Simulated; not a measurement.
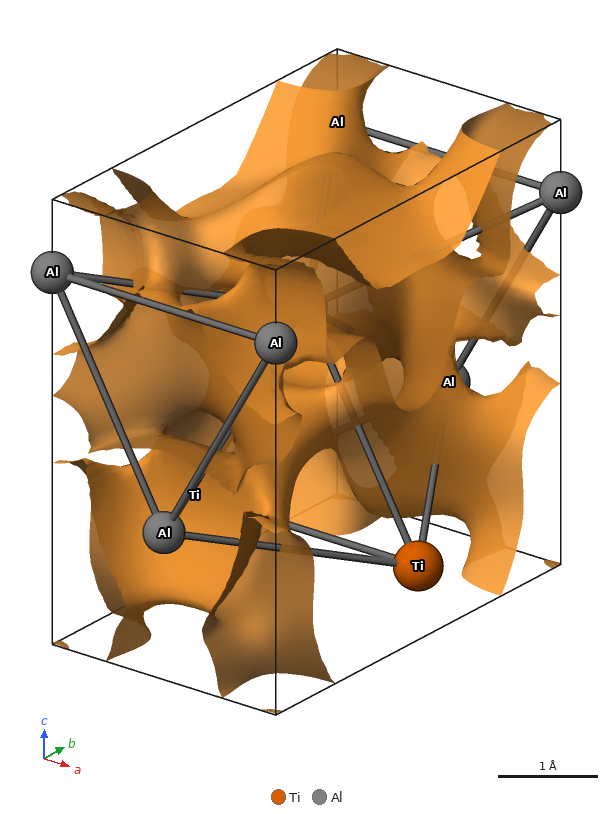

TiAl3. Isosurface of the ELF at 0.55 (orange), seen at an oblique angle. Only the valence region is drawn (cores and ρ < 0.01 e/Å³ removed). Sticks mark near contacts.

Space group Pmm2; a structure from a database of computed crystals, not necessarily the ambient phase.

Computed with Kohn-Sham DFT of a periodic cell, PBE, built-in PAW.

```xyz
4
Lattice="2.8585 0.0000 0.0000 0.0000 4.7123 0.0000 0.0000 0.0000 4.9332" Properties=species:S:1:pos:R:3 pbc="T T T"
Ti    0.0000    2.3561    0.8185
Al    0.0000    0.0000    4.1237
Al    1.4292    0.0000    1.6324
Al    1.4292    2.3561    3.2918
```

Q: Describe the localisation domains.

A: At this value the surface marks out one network that runs through the whole crystal, counted in one cell of 4 atoms. Regions shared between cells count once. Along the contacts the grid gives the following. Al–Al (2.83 Å): the ELF peaks at about 0.60 between the atoms. Ti–Al (2.85 Å): the ELF is about 0.40 at the midpoint.

Q: Does the calculation make it a metal, or give it a gap?

A: It has no gap at the Fermi level in this calculation.

Run time: the PBE single point behind this (4 atoms in its input) took 7.2 s of wall time on 2 threads of Intel Xeon at 2.5 GHz (Skylake/Cascade Lake), with a peak memory of 0.43 GiB. The host was shared, so the time is rough. The program was a development build.
